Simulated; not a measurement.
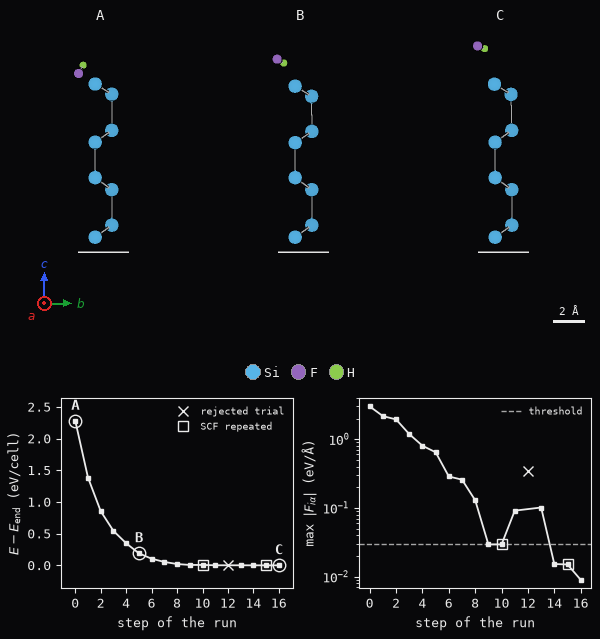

Frames of a constrained relaxation of a slab of composition Si₈HF (cut from the P6_3/mmc phase), marked on the history of the run. A ball-and-stick model of the 2 × 1 repeat of the cell, outlined in the plane, without the vacuum, seen along the a axis.

Case: HF put at a hollow Si-Si site. The slab is the (0 0 1) face of Si with HF on it. 4 atoms are held fixed.

All numbers below come from an electronic-structure code, DFT PBEsol, scalar-relativistic, plane waves, PAW. Set-up: plane-wave cutoff 420 eV; k-point mesh 9 × 9 × 1; occupations gaussian; smearing width 0.05 eV; no spin polarisation; dipole correction; atoms relaxed in a fixed cell; force threshold 0.03 eV/Å; at most 70 steps.

> Describe the path.

The atom that moves furthest is the F atom (1.84 Å along the normal (+c)). Largest moves by element: F 1.84 Å, H 1.11 Å, Si 0.07 Å. The cell stays as it was. Among the contacts that change: F–Si 2.317 → 3.382 Å, F–Si 2.317 → 3.361 Å, H–Si 1.926 → 2.696 Å, F–H 0.930 → 0.945 Å. Over 13 accepted moves (16 points after the start) the energy falls by 2.280 eV per cell of the calculation. Largest force component left free by the constraints: 3 eV/Å at the start, 0.009 eV/Å at the end. The line search rejected the trial step at point 12 of the run, counted from 0. 2 steps only repeated the SCF at the same geometry. The forces were under the threshold at step 9 (counted from 0), but the run went on from there. The run took 15 min on 2 threads of Intel(R) Xeon(R) Processor @ 2.50GHz (Skylake/Cascade Lake) (shared host), peak memory 0.84 GiB. From step 0 to 5: the F atom moves most (0.97 Å), energy −2.090 eV per cell of the calculation. From step 5 to 16: the H atom moves most (0.96 Å), energy −0.190 eV per cell of the calculation.

```csv
step,"E − E(0), meV/atom","largest force component, eV/Å",note
0,0.00,2.9980,
1,-89.55,2.1682,
2,-142.56,1.9384,
3,-173.63,1.1860,
4,-193.14,0.8030,
5,-208.96,0.6453,
6,-217.50,0.2867,
7,-222.60,0.2577,
8,-225.87,0.1292,
9,-227.34,0.0295,
10,-227.34,0.0295,"same geometry, SCF repeated"
11,-227.85,0.0912,
12,-227.79,0.3421,rejected
13,-227.87,0.1014,
14,-227.94,0.0153,
15,-227.94,0.0150,"same geometry, SCF repeated"
16,-227.97,0.0090,
```

Limits of the set-up: the periodic images lie only 3.8 Å apart, so the values are limited by the cell's size.
